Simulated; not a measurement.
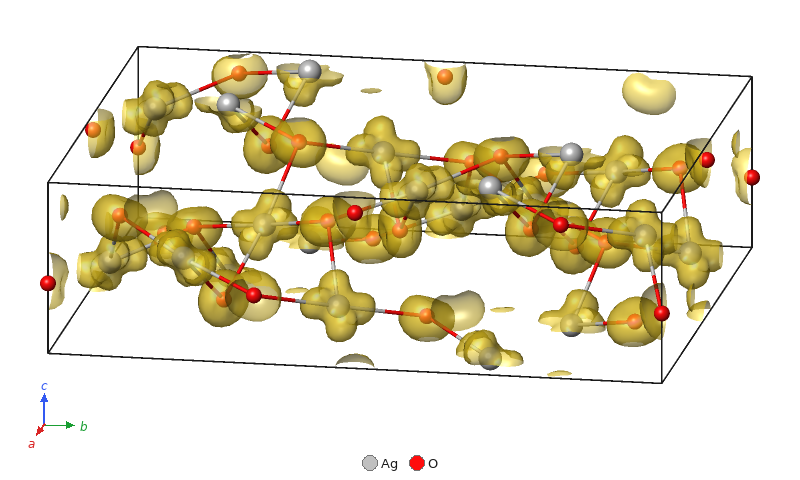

Ag₂O₃. Density of the Kohn–Sham states from +0.4 to +2.2 eV about the valence-band maximum (a separate group of bands), scaled to one electron a cell: yellow surface at 0.04 1/Å³, in the conventional cell seen slightly off an axis.

Space group Fdd2; the calculation finds a residual pressure of about 6 GPa at this fixed cell.

Theory: DFT PBE, scalar-relativistic, plane waves, PAW.

In a PAW calculation such maps are meaningful between the atoms, not at the nuclei.

Q: What is the character of these states?

A: Löwdin projections on the PAW files' atomic orbitals give O 2p (60 %) and Ag 4d (35 %).
In space (atomic cells sized by Bader volumes) the density divides as O about 60 % and Ag about 40 %.
It nearly vanishes midway along the shortest Ag–Ag contact.
The group holds 8 electrons when full, in the cell of the calculation (10 atoms).

Timing: of two timed runs behind this (inputs of 10 atoms), the shorter took 27 s of wall time and the longer 43 s, on 2 threads of AMD EPYC 9R45 (Zen 5). The hosts were shared, and the program was a development build.
